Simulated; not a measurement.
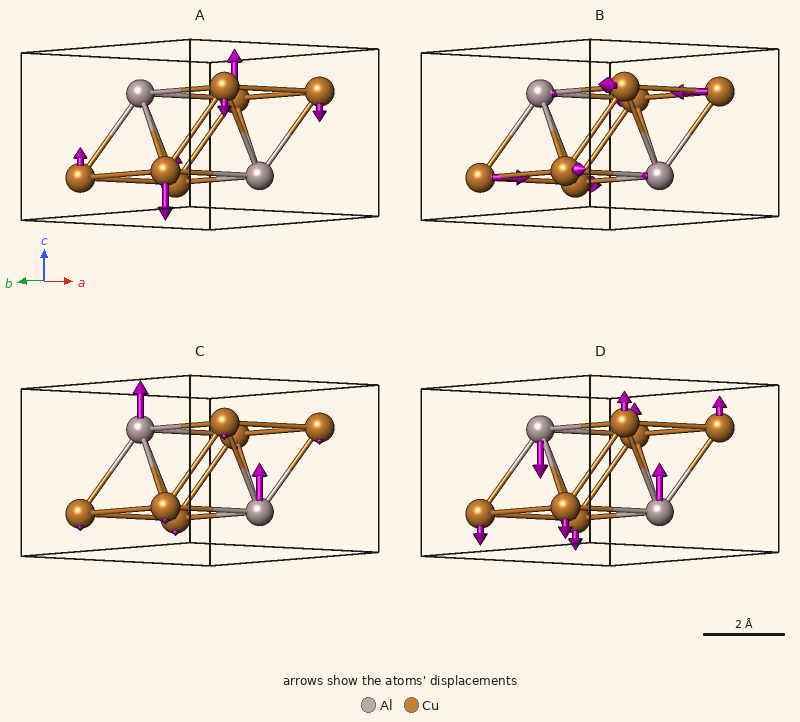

Four optical modes of solid AlCu3 at the zone centre, in no order (one member of each degenerate set). The purple arrows are the displacements of the atoms (eigenvector over the root of the mass), of arbitrary overall length and sign. The picture is a ball-and-stick view of the cell of the calculation, seen from a free direction.

The calculation used DFT PBEsol, scalar-relativistic, plane waves, PAW. (plane-wave cutoff 420 eV; k-point mesh 12 × 12 × 8; occupations fermi dirac; smearing width 0.15 eV; no spin polarisation)

The frequencies depend somewhat on the k-mesh and the smearing.

Question: Rank the modes by frequency, softest first.

Answer: B (120 cm⁻¹), A (137 cm⁻¹), D (173 cm⁻¹), C (285 cm⁻¹). B, E₂g: Atoms of one kind move against one another, with no net shift of any sublattice; the kinetic energy is shared as Cu 99 %, Al 1 %. A, E₁g: The Al atoms stay at rest; all motion is along c; atoms of one kind move against one another, with no net shift of their sublattice. D, B₁g: All motion is along c; atoms of one kind move against one another, with no net shift of any sublattice; the kinetic energy is shared as Cu 67 %, Al 33 %. C, A₂u: The Al sublattice moves against the Cu sublattice, along c; the kinetic energy is shared as Al 88 %, Cu 12 %. The crystal is metallic in this run.

Time and hardware: a run of the PBEsol phonon calculation behind this needed 58 min of wall time on 4 threads of Arm Neoverse V2, with a peak memory of 8.2 GiB. Command: `dft run input.yaml --threads 4 --pin off --max-ram 12288MiB --backend cpu --events-out ev --progress --plain --runs-dir out`. The host was shared, and the program was a development build.
